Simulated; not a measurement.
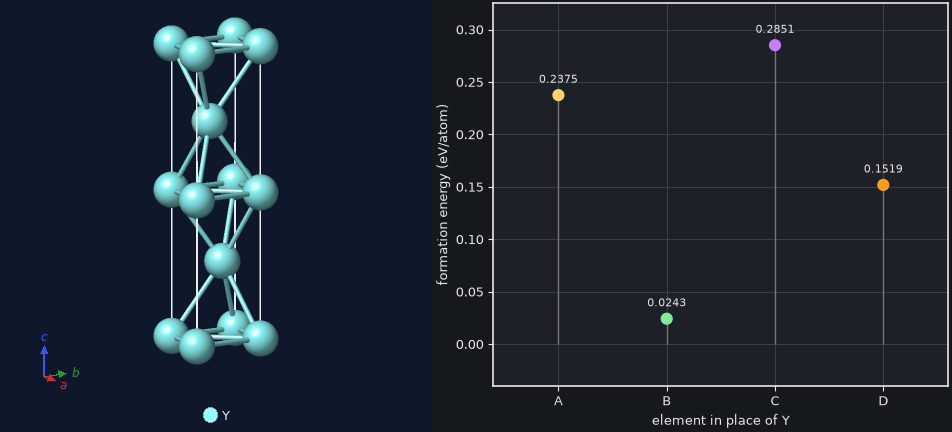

The picture above shows the formation energies of the crystals made by putting other elements on the sites of Y for Y, space group P6_3/mmc (No. 194). The labels are replaced by letters. In alphabetical order the cases are: Bi; Sb; Sc; V. The conventional cell is drawn beside the plot.

Structure:
```
CELL_PARAMETERS angstrom
3.59820 0.00000 0.00000
-1.79910 3.11620 0.00000
0.00000 0.00000 11.58360
ATOMIC_POSITIONS crystal
Y 0.00000 0.00000 0.00000
Y 0.33333 0.66667 0.25000
Y 0.00000 0.00000 0.50000
Y 0.66667 0.33333 0.75000
```

Calculation: elements put in turn on all sites of one element of the given relaxed cell, each crystal relaxed again keeping its symmetry; energy over elements is per atom, over the elements' standard states; plane waves with PAW datasets, Γ-centred k mesh; energies extrapolated to zero smearing. Level: PBE, no spin polarisation.

```
    setting   value
wave cutoff  420 eV
```

> Which letter stands for which element in place of Y?

A: V (0.2375 eV/atom); B: Sc (0.0243 eV/atom); C: Sb (0.2851 eV/atom); D: Bi (0.1519 eV/atom).

Cost: 5 timed runs behind this (PBE cell relaxation; inputs of 4 atoms) needed 23 to 53 s of wall time each (median 32 s), on one thread of Arm Neoverse V1 or Intel Xeon Platinum 8488C (Sapphire Rapids). The hosts were shared, and the program was a development build.
